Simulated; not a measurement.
Given this structure:

```
CELL_PARAMETERS angstrom
3.31484 0.00002 -0.01060
-1.65741 2.87074 0.00378
-0.09532 -0.01582 29.58040
ATOMIC_POSITIONS crystal
W 0.66558 0.33329 0.49987
W 0.32212 0.66448 0.26833
W 0.34563 0.66891 0.73167
Se 0.33577 0.66724 0.55605
Se 0.65900 0.33177 0.32452
Se 0.68254 0.33619 0.78782
Se 0.32870 0.66600 0.44369
Se 0.65193 0.33053 0.21218
Se 0.67540 0.33494 0.67548
```

### Before looking at a picture, describe the arrangement of atoms.

The solid is WSe2. It has 9 atoms to the cell (3 W, 6 Se). The polyhedra are WSe6 trigonal prisms; they share edges. Each W has six Se in a trigonal prismatic arrangement at 2.53 Å. Se sits among three W in a trigonal pyramidal arrangement at 2.53 Å. Some metal-metal contacts may not be counted. The contacts within bonding distance build WSe2 layers parallel to (001).

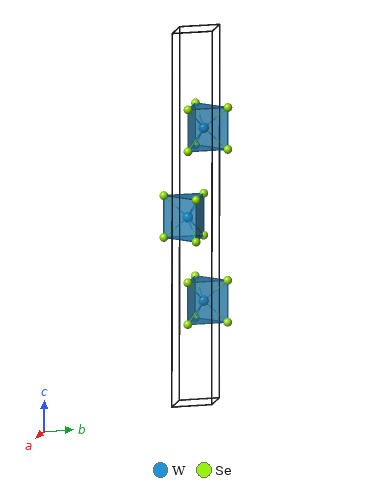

Drawn in the polyhedral manner and seen slightly off an axis. Thin lines show the simulation cell, with boundary atoms drawn in all their periodic places. Some atoms of the next cells are drawn as well. Colours: tungsten blue, selenium green.

Provenance: a structure listed in the Materials Project. The geometry is the end of a relaxation with DFT r2SCAN, scalar-relativistic, plane waves, PAW.

The r2SCAN cell relaxation behind this (9 atoms in its input) took 9.1 min (wall time) on 2 threads of Intel Xeon at 2.5 GHz (Skylake/Cascade Lake), with a peak memory of 1.3 GiB. Launch command: `dft run input.yaml --threads 2 --pin off --max-ram 5120MiB --backend cpu --events-out ev --progress --plain --runs-dir out`. The host was shared, and the program was a development build.
